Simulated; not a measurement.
# Mending a single-point calculation on BN

System: BN (2 atoms in the cell).
Method of run A: DFT, PBEsol, plane waves, PAW.

The structure derives from a Materials Project entry. Text and figures count atoms from 1; the logs count them from 0 in places.

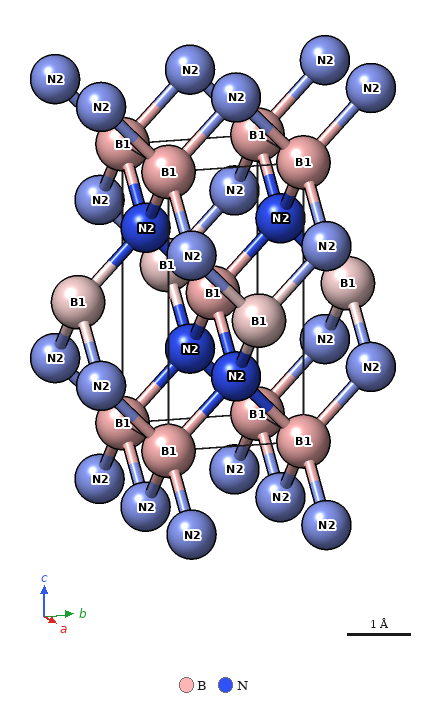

The structure (ball-and-stick view of the cell 2 times as large as that of the calculation, set on its symmetry axes, seen slightly off an axis; neighbours outside the cell are drawn fainter; atoms are numbered from 1 in the order of the input). Near neighbours in the crystal (not all of them lie inside the picture): B has 4 N at 1.62 Å; N has 4 B at 1.62 Å.

## Input, run A
```yaml
crystal:
  lattice:
    - [0.0, 1.6152815796, 2.2840081536]
    - [1.6152815796, 0.0, 2.2840081536]
    - [1.6152815796, 1.6152815796, 0.0]
  atoms:
    - { symbol: B, position: [0.0, 0.0, 0.0] }
    - { symbol: "N", position: [0.75, 0.75, 0.75] }
basis:
  ecutwfc: 420
  ecutrho_ratio: 0
kpoints:
  mp_grid: { grid: [12, 12, 12] }
hamiltonian:
  xc: pbesol
scf:
  occupations: { method: gaussian, width: 0.05 }
  max_iter: 60
output:
  forces: true
  eigenvalues: true
  stress: true
```

Launched with:
```bash
dft run input.yaml --threads 1 --pin off --max-ram 2560MiB --backend cpu --events-out ev --progress --plain --runs-dir out
```

Hardware: 1 thread of Intel Xeon (Granite Rapids), 32 GiB of memory available, shared host.

## Output (run A)
```
Error: invalid value for `basis.ecutrho_ratio`: must be in [1, 1024]; got 0
```

Question: What should be changed in this input?

Answer: The input was spoiled on purpose: a density cutoff under the waves' (`basis.ecutrho_ratio`). The density grid cannot represent the products of the waves. The program refused the input: “invalid value for `basis.ecutrho_ratio`: must be in [1, 1024]; got 0”

A run of the same system that converges differs from this input as follows (lines with − go, lines with + come):
```diff
-  ecutrho_ratio: 0
-  max_iter: 60
```

## Output, shortened to warnings, some set-up lines, iterations and results (run B)
```
Basis set: ecut = 420 eV, 235 PW (Γ), exchange–correlation on 40×40×32 points (8 copies of the dense FFT grid, shifted against one another)
Symmetry: 8 space group operations
k-points: 163 of 1728 (time reversal used)
Initial density: superposition of atomic densities (neutral atoms: chi_scale 0, normalization atom), corrected by the library's trained network
[...]
SCF iter   1: F=—  HF=-531.490793 eV  |F-HF|=—  |Δ(HF+E_count)|=         —  Δρ=6.93e-3  dr2=4.66e-3  ethr=1.77e-3  ⟨swp⟩=4.2  Hψ=8267  notcnv=0
SCF iter   2: F=—  HF=-531.489945 eV  |F-HF|=—  |Δ(HF+E_count)|=   8.48e-4  Δρ=3.11e-3  dr2=8.22e-4  ethr=5.83e-5  ⟨swp⟩=1.0  Hψ=2608  notcnv=0
SCF iter   3: F=—  HF=-531.489876 eV  |F-HF|=—  |Δ(HF+E_count)|=   6.95e-5  Δρ=2.98e-4  dr2=3.53e-6  ethr=1.03e-5  ⟨swp⟩=2.0  Hψ=1958  notcnv=0
SCF iter   4: F=—  HF=-531.489877 eV  |F-HF|=—  |Δ(HF+E_count)|=   1.89e-6  Δρ=1.67e-5  dr2=2.02e-8  ethr=4.41e-8  ⟨swp⟩=1.5  Hψ=1507  notcnv=0
SCF iter   5: F=-531.489877 eV  HF=-531.489877 eV  |F-HF|=4.09e-12  |Δ(HF+E_count)|=   4.83e-9  Δρ=3.43e-6  dr2=5.36e-10  ethr=2.52e-10  ⟨swp⟩=2.5  Hψ=1931  notcnv=0
SCF iter   6: F=-531.489877 eV  HF=-531.489877 eV  |F-HF|=2.61e-12  |Δ(HF+E_count)|=  5.07e-11  Δρ=2.66e-7  dr2=4.66e-12  ethr=6.70e-12  ⟨swp⟩=1.0  Hψ=3931  notcnv=0
SCF 1 converged in 6 iterations: F = -531.489877 eV  dr2 = 4.66e-12
SCF converged after 6 iterations
Free energy (F): -531.489877 eV
Harris-Foulkes:  -531.489877 eV  (|F-HF|=2.61e-12)
Internal energy: -531.489877 eV  (E = F + TS)
E sigma→0 (E₀):  -531.489877 eV
Fermi energy:    13.689426 eV
--- Per-component energies (eV) ---
  E_band       = 30.335752
  E_kinetic    = 183.653341
  E_local      = -165.421084  (includes V_loc(G=0)·N_el)
  E_nonlocal   = 56.460903
  E_hartree    = 46.324103
  E_xc         = -91.920552
  E_vxc        = -114.740051  (∫ρ·V_xc dr)
  E_paw        = -198.284102  (= ΣΔE_a)
  E_vpaw       = -22.265678  (= ΣTr[D̂ρ^β])
  E_aug_tail   = 0.000090  (compensation charges beyond the density's cutoff)
  E_ewald      = -362.345387
  E_core_change = 0.042810  (= ΣΔE_core)
  E_smearing   = -0.000000  (= −TS)
  E_closure    = 0.000000  (closes the sum)
  Σ components = -531.489877   (vs F -531.489877, Δ=0.00e0)
--- Forces (eV/Å), atoms counted from 1 ---
  atom   1  B     -0.00000000     0.00000000    -0.00000000
  atom   2  N     -0.00000000     0.00000000     0.00000000
  max |Σ_I F_I| component: 4.86e-16 eV/Å
--- Stress (GPa, compression-positive) ---
       98.503650      -0.000000       0.000000
       -0.000000      98.503650       0.000000
        0.000000       0.000000    -202.454483
  P = ⅓ Tr σ = -1.8157 GPa (-18.157 kbar)
```

## The two runs side by side

```tsv
quantity	run A	run B
outcome	refused	converged
free energy per atom (eV)	–	−265.7449
gap on the mesh (eV)	–	0.71
pressure (GPa)	–	−1.82
volume per atom (Å³)	–	5.96
largest force (eV/Å)	–	0.000
SCF iterations	–	6
irreducible k-points	–	163
plane waves at Γ	–	235
```
